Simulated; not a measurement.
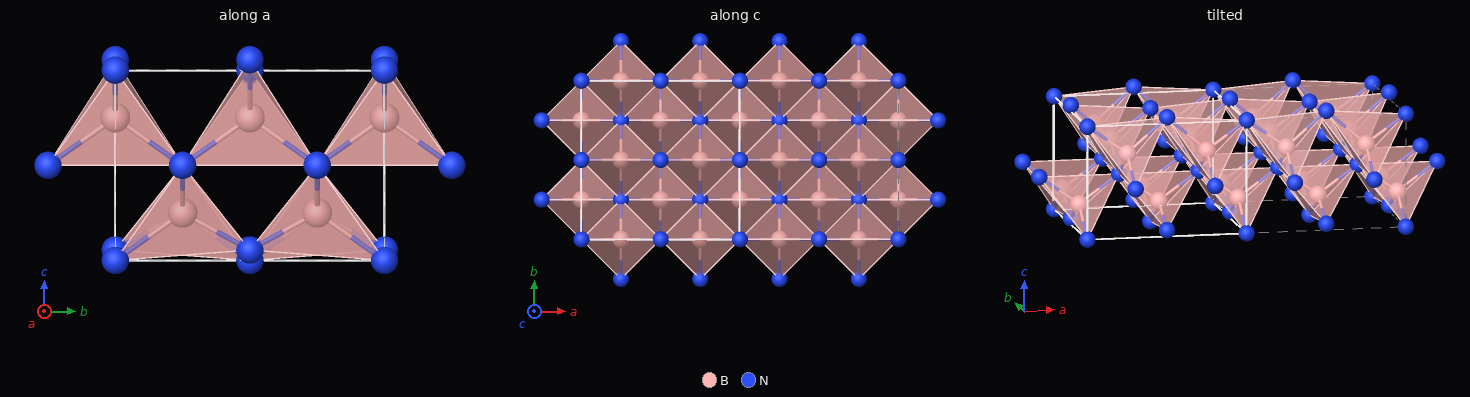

The crystal in a polyhedral representation, seen along the a axis, along the c axis and slightly off an axis. Solid lines give the conventional unit cell, repeated here 2×1×1 times. Some neighbours outside the box are added. Cell: a = 5.128 Å, b = 5.128 Å, c = 3.626 Å, α = 90.00°, β = 90.00°, γ = 90.00°.

The formula is BN. Its lattice is base-centred orthorhombic, its space group Cmm2 (No. 35). With Z = 8, the cell contains 8 B, 8 N. The polyhedra are BN4 tetrahedra; they share corners. B is linked to four N in a distorted tetrahedral arrangement at about 1.5 to 1.7 Å. The coordination shell of N holds four B in a distorted tetrahedral arrangement at about 1.5 to 1.7 Å. The bonds build a three-dimensional framework.

Provenance: a structure listed in the Materials Project. The cell was then strained or its atoms displaced on purpose. It went into a calculation with the program.

At this level of theory the cell isn't at rest (force components up to 6.8 eV/Å), so its distances can differ from those at equilibrium, the more so the softer the solid.

Cost: the PBE single point behind this (8 atoms in its input) needed 3.2 s (wall time) on 2 threads of Intel Xeon Platinum 8259CL (Skylake/Cascade Lake), with a peak memory of 0.42 GiB. The host was shared, and the program was a development build.
